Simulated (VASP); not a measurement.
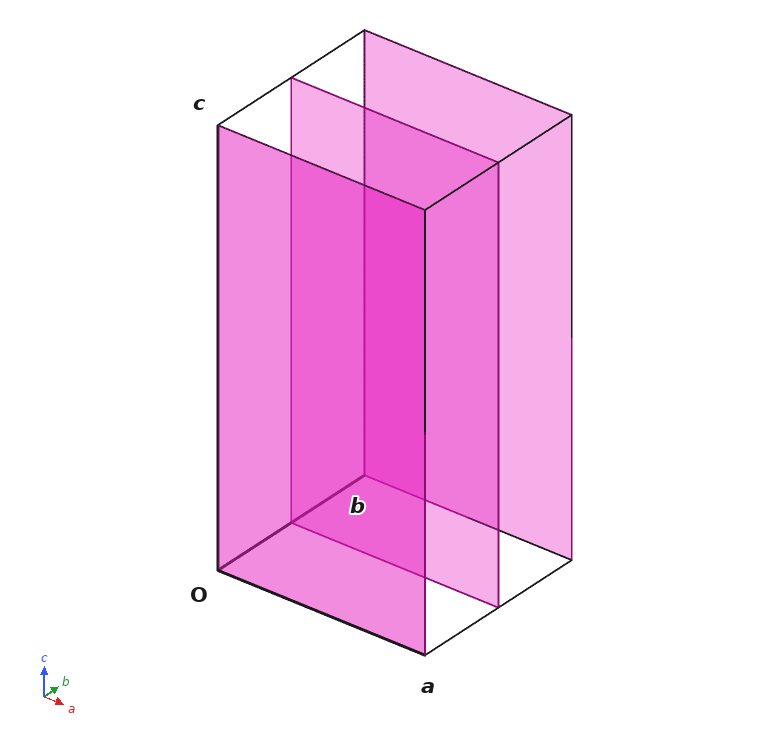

Every member of one family of equally spaced planes, hx + ky + lz = a whole number, that cuts the unit cell is shaded (one member passes through the origin O). Crystal: TePt, the geometry relaxed with VASP Kohn-Sham DFT of a periodic cell, MS2, VASP PAW PBE potentials, recommended (VASP 6.6.1). Geometry calculated from the standardised cell; symmetry tolerance 0.002 Å.

a = 4.212 Å, b = 4.212 Å, c = 5.515 Å, α = 90.00°, β = 90.00°, γ = 120.00°.

Question: Index the planes.

Answer: (0 2 0), in four indices (0 2 −2 0); the opposite sign names the same planes. The member next to the origin meets the axes a never, b at 1/2, c never.

Question: What is the spacing?

Answer: d = 1.824 Å.

Question: The space group is No. 194, P6_3/mmc. How many reflections hkl are equivalent to this one (itself included), and does it occur?

Answer: 6 reflections are equivalent in the Laue class 6/mmm. The space group allows the reflection.

Run time: the MS2 cell relaxation behind this (4 atoms in its input) took 20 min (wall time) on one MPI rank of Intel Xeon Platinum 8259CL (Skylake/Cascade Lake). Command: `mpirun -np 1 vasp_std > vasp.out`. The host was shared with other jobs.
